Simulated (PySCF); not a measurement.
**CdSe: 7 runs along one coordinate**

System: CdSe (Fm-3m, 2 atoms in the cell).
Method: Kohn-Sham DFT of a periodic cell in Gaussian orbitals, PBE, DZVP-MOLOPT-SR/GTH-PBE, no spin polarisation (PySCF 2.14.0).

The 7 runs differ only in the geometry, by an even scaling of the cell at fixed fractional positions. The structure derives from a Materials Project entry.

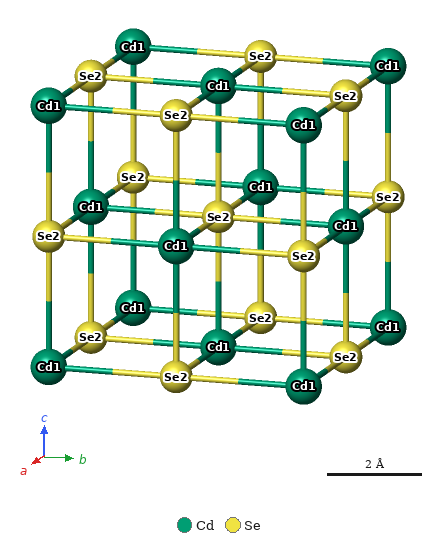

Figure 1. The structure of run 4 (ball-and-stick view of the cell 4 times as large as that of the calculation, set on its symmetry axes, seen slightly off an axis; atoms are numbered from 1 in the order of the input).

**Input of run 4**
```python
import json
import numpy as np
from pyscf.pbc import gto, scf, dft, df

cell = gto.Cell()
cell.a = '''
  0.0000000000    2.8739580000    2.8739580000
  2.8739580000    0.0000000000    2.8739580000
  2.8739580000    2.8739580000    0.0000000000'''
cell.atom = '''
Cd   0.0000000000    0.0000000000    0.0000000000
Se   2.8739580000    2.8739580000    2.8739580000'''
cell.unit = 'A'
cell.basis = {'Cd': 'DZVP-MOLOPT-SR-GTH-q12', 'Se': 'DZVP-MOLOPT-SR-GTH-q6'}
cell.pseudo = {'Cd': 'GTH-PBE-q12', 'Se': 'GTH-PBE-q6'}
cell.ke_cutoff = 60  # hartree
cell.exp_to_discard = 0.05
cell.precision = 1e-08
cell.space_group_symmetry = True
cell.symmorphic = False
cell.max_memory = 4900  # MB
cell.verbose = 4
cell.build()

res = {}
kpts = cell.make_kpts([4, 4, 4], space_group_symmetry=True, time_reversal_symmetry=True)
cell.space_group_symmetry = False  # the mesh holds the operations; no search on the supercells of the integral code
mf = dft.KRKS(cell, kpts, xc='pbe')
mf = mf.multigrid_numint()
mf = mf.smearing(sigma=0.00183747, method='fermi')  # hartree
mf.conv_tol = 1e-07
mf.max_cycle = 60

mf.kernel()
res.update(converged=bool(mf.converged), e_tot=mf.e_tot, nelec=cell.nelectron, nao=cell.nao, mesh=list(map(int, cell.mesh)), a=cell.lattice_vectors().tolist(), coords=cell.atom_coords().tolist(),
           mo_energy=[np.real(x).tolist() for x in mf.mo_energy], mo_occ=[np.real(x).tolist() for x in mf.mo_occ])
res.update(e_free=mf.e_free, e_zero=mf.e_zero)
res.update(kpts=kpts.kpts_scaled_ibz.tolist(), weights=kpts.weights_ibz.tolist())
res['parts'] = {k: float(np.real(v)) for k, v in mf.scf_summary.items() if np.isscalar(v)}
json.dump(res, open('results.json', 'w'))
if not mf.converged:
    raise SystemExit('SCF not converged')

print('levels (eV)')
for i, kp in enumerate(res['kpts'][:40]):
    print('k %7.4f %7.4f %7.4f  ' % tuple(kp), ' '.join('%.3f' % (x * 27.211386) for x in res['mo_energy'][i][:14]))

mf = mf.to_khf()  # unfold to the whole mesh
kpts = mf.kpts
# Mulliken populations
dm, s = np.asarray(mf.make_rdm1()), np.asarray(mf.get_ovlp())
sites = cell.aoslice_by_atom()[:, 2:]
tot = np.einsum('kij,kji->i', dm, s).real / len(kpts)
res['mulliken'] = [cell.atom_charge(i) - tot[a0:a1].sum() for i, (a0, a1) in enumerate(sites)]
print('Mulliken charges', np.round(res['mulliken'], 5))
res['done'] = True
json.dump(res, open('results.json', 'w'))
```

Command:
```bash
OMP_NUM_THREADS=2 python -u run.py > log
```

Lattice vectors (Å) and fractional positions of run 4:
```
   0.000000    2.873958    2.873958
   2.873958    0.000000    2.873958
   2.873958    2.873958    0.000000
Cd  0.000000  0.000000  0.000000
Se  0.500000  0.500000  0.500000
```

Run 6 differs from it as follows:
```diff
-  0.0000000000    2.8739580000    2.8739580000
-  2.8739580000    0.0000000000    2.8739580000
-  2.8739580000    2.8739580000    0.0000000000'''
+  0.0000000000    2.9117775739    2.9117775739
+  2.9117775739    0.0000000000    2.9117775739
+  2.9117775739    2.9117775739    0.0000000000'''
-Se   2.8739580000    2.8739580000    2.8739580000'''
+Se   2.9117775739    2.9117775739    2.9117775739'''
```

**Results, with one run withheld**

```csv
run,volume per atom (Å³),"free energy per atom, from the lowest run given (meV)"
1,22.314,32.71
2,22.788,18.18
3,23.263,8.23
4,23.738,2.35
5,24.213,0.00
6,24.687,?
7,25.162,4.12
```

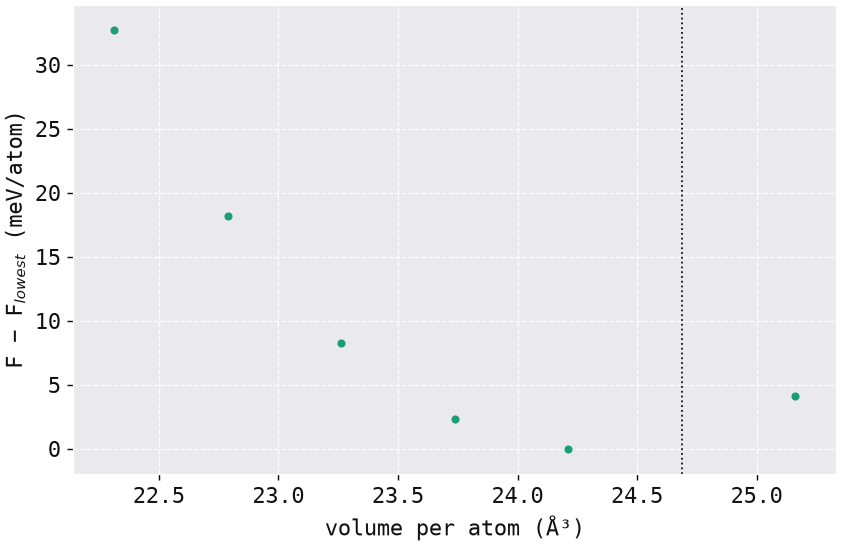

Figure 2. Free energy per atom of the runs given; the dotted line marks run 6.

Fit the runs given and predict run 6.

A cubic polynomial in V^(−2/3) (the Birch–Murnaghan form), fitted to the 6 runs given, misses them by at most 0.01 meV per atom. With x = V^(−2/3) − 0.12172 Å⁻², it reads F = 4.2518 + 3353 x + 6.6084e+05 x² + 5.3859e+06 x³ (meV per atom). At run 6 it gives 0.72 meV per atom, and the run itself gives 0.69. The fit has its minimum at 24.330 Å³ per atom, where V d²F/dV² gives 51.4 GPa: the bulk modulus at this level, since symmetry fixes the shape and the positions.

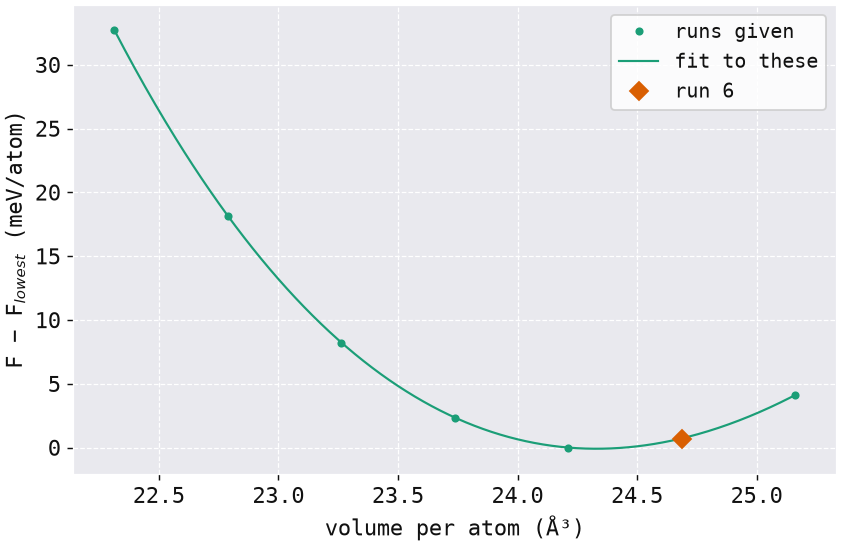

Figure 3. The fit and the withheld run.

**Output, shortened to warnings, some set-up lines, iterations and results (run 6)**
```
k-points in IBZ                         weights
[...]
cycle= 1 E= -55.5188554114061  delta_E= 0.0397  |g|= 0.406  |ddm|= 6.42
cycle= 2 E= -55.5120647088115  delta_E= 0.00679  |g|= 0.531  |ddm|= 5.31
cycle= 3 E= -55.5305601356104  delta_E= -0.0185  |g|= 0.0119  |ddm|= 2.22
cycle= 4 E= -55.5305696630711  delta_E= -9.53e-06  |g|= 0.00776  |ddm|= 0.21
cycle= 5 E= -55.5305756126866  delta_E= -5.95e-06  |g|= 0.000181  |ddm|= 0.165
cycle= 6 E= -55.5305755960481  delta_E= 1.66e-08  |g|= 8.23e-06  |ddm|= 0.00271
    sigma = 0.00183747  Optimized mu = 0.255825510327  entropy = 0.266744428672
nelec by numeric integration = 18.000000000000018
    Total E(T) = -55.5305755945168  Free energy = -55.5310657294022  E0 = -55.5308206619595
Extra cycle  E= -55.5305755945168  delta_E= 1.53e-09  |g|= 1.06e-05  |ddm|= 0.000291
converged SCF energy = -55.5305755945168
levels (eV)
k  0.0000  0.0000  0.0000   -5.655 -0.874 -0.874 -0.849 -0.849 -0.848 6.438 6.438 6.439 6.934 15.820 15.820 15.821 17.043
k  0.5000  0.5000  0.0000   -4.949 -0.940 -0.805 -0.684 -0.683 -0.270 3.136 5.076 5.077 6.556 12.621 16.579 17.348 17.349
k  0.5000  0.5000  0.5000   -4.839 -1.055 -1.055 -0.960 -0.731 -0.731 2.268 6.936 6.937 10.108 12.353 12.353 13.023 18.610
k  0.7500  0.5000  0.2500   -4.853 -0.953 -0.837 -0.836 -0.684 -0.394 4.033 4.034 4.106 9.827 12.830 14.485 14.485 19.334
k  0.7500  0.7500  0.0000   -5.238 -0.931 -0.894 -0.839 -0.778 -0.778 4.132 5.755 5.755 9.335 12.902 13.576 15.765 15.766
k  0.7500  0.7500  0.2500   -4.900 -0.936 -0.903 -0.812 -0.709 -0.650 2.927 5.041 5.866 8.965 12.879 14.562 14.681 17.092
k  0.7500  0.7500  0.5000   -4.950 -1.022 -0.944 -0.852 -0.760 -0.693 3.099 4.840 6.811 10.745 11.875 13.089 14.113 17.864
k  0.7500  0.7500  0.7500   -5.290 -0.963 -0.963 -0.881 -0.793 -0.793 3.616 6.664 6.664 9.618 13.433 13.774 13.774 17.091
Mulliken charges [ 0.3233 -0.3233]
```

Notes: Points of doubt noted for this run: coarse mesh.

Run times: 7 timed runs behind this (inputs of 2 atoms) took 26 to 28 s of wall time each (median 27 s), on 2 threads of AMD EPYC 7R43 (Zen 3). The hosts were shared with other jobs.
